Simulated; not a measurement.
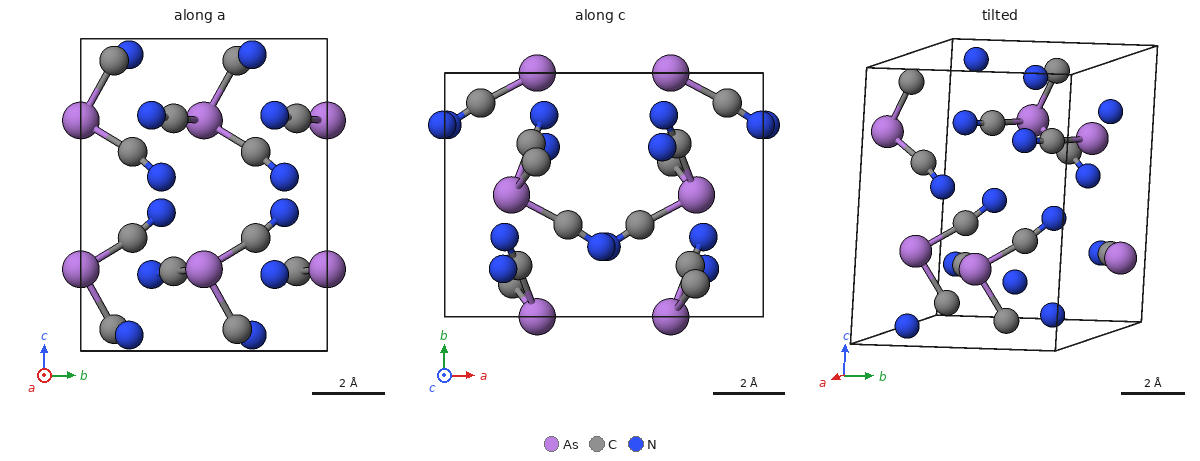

The crystal in a ball-and-stick representation, seen along the a axis, along the c axis and slightly off an axis. Thin lines show the conventional unit cell, with boundary atoms drawn in all their periodic places.

Cell parameters: a = 9.211 Å, b = 6.916 Å, c = 8.941 Å, α = 90.00°, β = 101.20°, γ = 90.00°.

Treated as bonds: As–C up to 2.26 Å, C–N up to 1.71 Å (cut-off distances).

Q: What is the chemical formula?

A: AsC3N3. The cell holds 4 As, 12 C, 12 N, counting shared atoms by their share.

Q: Which Bravais lattice does it have?

A: Base-centred monoclinic.

Q: Give the coordination environment of N.

A: Each N has one C at about 1.1 to 1.2 Å.

Q: In how many dimensions do the bonds extend?

A: The bonds build separate AsC3N3 groups.

Shown is a structure as deposited in the Crystallography Open Database, scaled to 100.7 % of the listed volume, as it stood before any relaxation. The program was used for an electronic-structure calculation on it.

At this level of theory the cell isn't at rest (force components up to 4.1 eV/Å), so its distances can differ from those at equilibrium, the more so the softer the solid.

Timing: the run behind this (14 atoms in its input) took 2.8 min of wall time on one thread of Arm Neoverse V2. The command was `dft run input.yaml --threads 1 --pin off --max-ram 2560MiB --backend cpu --events-out ev --progress --plain --runs-dir out`. The host was shared with other jobs. The program was a development build.
